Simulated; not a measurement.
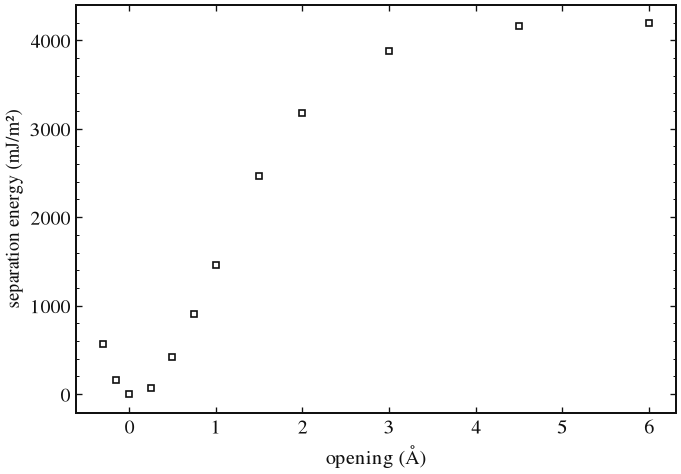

Plotted: separation energy against opening for Ti, space group Fm-3m (No. 225).

Structure:
```xyz
6
Lattice="2.0300 -2.0300 0.0000 2.0300 0.0000 -2.0300 8.1200 8.1200 8.1200" Properties=species:S:1:pos:R:3 pbc="T T T"
Ti    3.3832   -0.6768   -0.6768
Ti    7.4432    7.4432    7.4432
Ti    3.3832    1.3532    1.3532
Ti    7.4432    3.3832    3.3832
Ti    3.3832    3.3832    3.3832
Ti    7.4432    5.4132    5.4132
```

Computed with an electronic-structure code: rigid opening of a crystal across a plane by lengthening cell vector c along the normal, one cut a cell, unrelaxed, by plane-wave density functional theory with PAW datasets, free energies less that of the undisturbed cell; scalar-relativistic. Level: r2SCAN, no spin polarisation.

- wave cutoff: 500 eV
- k mesh: 19×19×4
- occupations: Gaussian
- smearing width: 0.15 eV
- k shift: (0, 0, 0) (mesh steps)
- start: as given
- height of the cut: 0 (fraction of cell vector c)

From this curve and the settings, what does the calculation give for the traction at the same points?

The traction goes from −37.92 GPa at opening −0.30 Å to 0.06 GPa at 6.00 Å, not monotonically, with a high of 21.97 GPa at 1.00 Å.

```
opening (Å)  traction (GPa)
      -0.30          -37.92
      -0.15          -17.55
       0.00           -4.40
       0.25            9.32
       0.50           17.55
       0.75           21.34
       1.00           21.97
       1.50           17.42
       2.00           11.43
       3.00            3.80
       4.50            0.63
       6.00            0.06
```

Caveats: reference crystal is not relaxed.

Time and hardware: 12 of the runs behind this (r2SCAN single point; inputs of 6 atoms) needed 35 to 58 s of wall time each (median 40 s), on 2 threads of Arm Neoverse V2 or virtual AMD Turin (Zen 5). Launch command: `dft run input.yaml --threads 2 --pin off --max-ram 5120MiB --backend cpu --events-out ev --progress --plain --runs-dir out`. The hosts were shared, and the program was a development build.
